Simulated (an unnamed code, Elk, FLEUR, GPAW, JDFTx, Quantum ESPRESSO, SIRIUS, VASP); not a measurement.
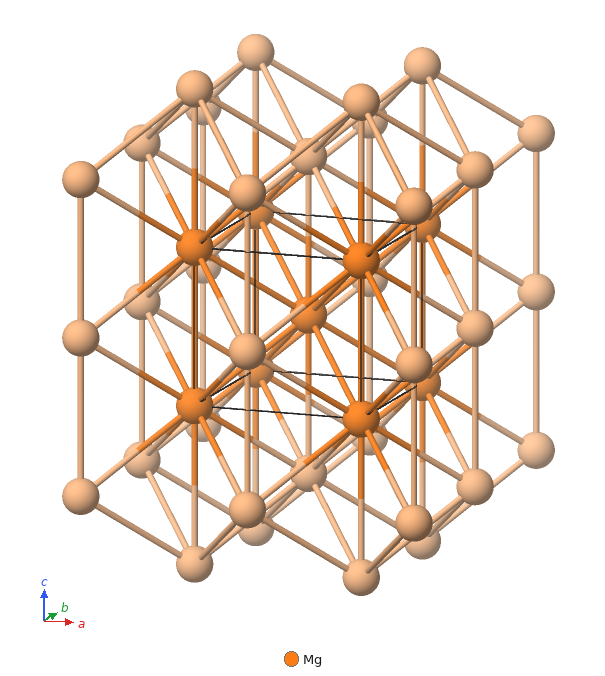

Mg, space group I4/mmm (No. 139), a = 3.672 Å, b = 3.672 Å, c = 3.359 Å, α = 90.00°, β = 90.00°, γ = 90.00° (22.64 Å³/atom). Crystal structure, ball-and-stick style, seen slightly off an axis. The parallelepiped is the conventional unit cell. Neighbours across the faces are drawn wherever a bond reaches them, in fainter colours. The cell is a structure listed in the Materials Project. This isn't the form of Mg at room conditions, which is hcp.

The cell was scaled uniformly, at fixed shape and fractional positions, in eight programs or potential sets. Alike in all runs: functional PBE; k mesh 11 × 11 × 11 on the run's cell of 1 atom; occupations fermi-dirac, width 0.05 eV; no spin polarisation; no spin-orbit coupling.

Energies from VASP (PBE potentials, release 64 Mg):

```tsv
volume (Å³/atom)	E − E(lowest point) (meV/atom)
21.286	14.60
21.738	7.30
22.191	2.59
22.644	0.24
23.097	0.00
23.550	1.69
24.003	5.12
```

**Fit a third-order Birch-Murnaghan equation of state to these points.**

V0 = 22.92 Å³/atom, B0 = 35.7 GPa and B0′ = 4.0. V0 lies 1.2 % above the volume of the cell as given.

The same fit in all programs:

```tsv
program	V0 (Å³/atom)	B0 (GPa)	B0′
VASP (PBE potentials, release 64 Mg)	22.92	35.7	4.0
JDFTx (PseudoDojo 0.5 standard)	23.04	35.2	4.0
FLEUR (all-electron)	22.99	35.3	4.0
SIRIUS (PseudoDojo 0.4.1 standard)	23.03	34.9	4.4
GPAW (PAW data 1.2.1)	22.95	35.5	4.0
unnamed-code LAPW (all-electron)	?	?	?
Elk (all-electron)	22.99	35.3	4.0
Quantum ESPRESSO (SSSP 1.3 efficiency)	22.92	35.8	4.0
```

**Estimate the row of unnamed-code LAPW (all-electron).**

V0 = 22.99 Å³/atom, B0 = 35.3 GPa and B0′ = 4.0. The other rows span 22.92 to 23.04 Å³/atom and 34.9 to 35.8 GPa.

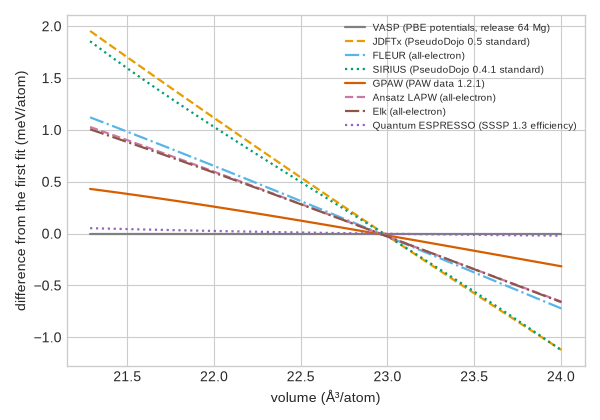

Each fitted curve, counted from its own minimum, less that of VASP (PBE potentials, release 64 Mg). With one functional throughout, the spread comes from potentials, basis sets and numerical settings; B0′ is uncertain by a few tenths over so narrow a range.

Caveat: the cell was scaled at fixed shape and fractional positions, which overstates the stiffness of a crystal with free parameters, most of all of layers and chains.

Wall-clock times: PBE equation of state in the unnamed code, 24 s on one thread. The hosts were shared, and the unnamed code was a development build. The version of Quantum ESPRESSO was 7.5.
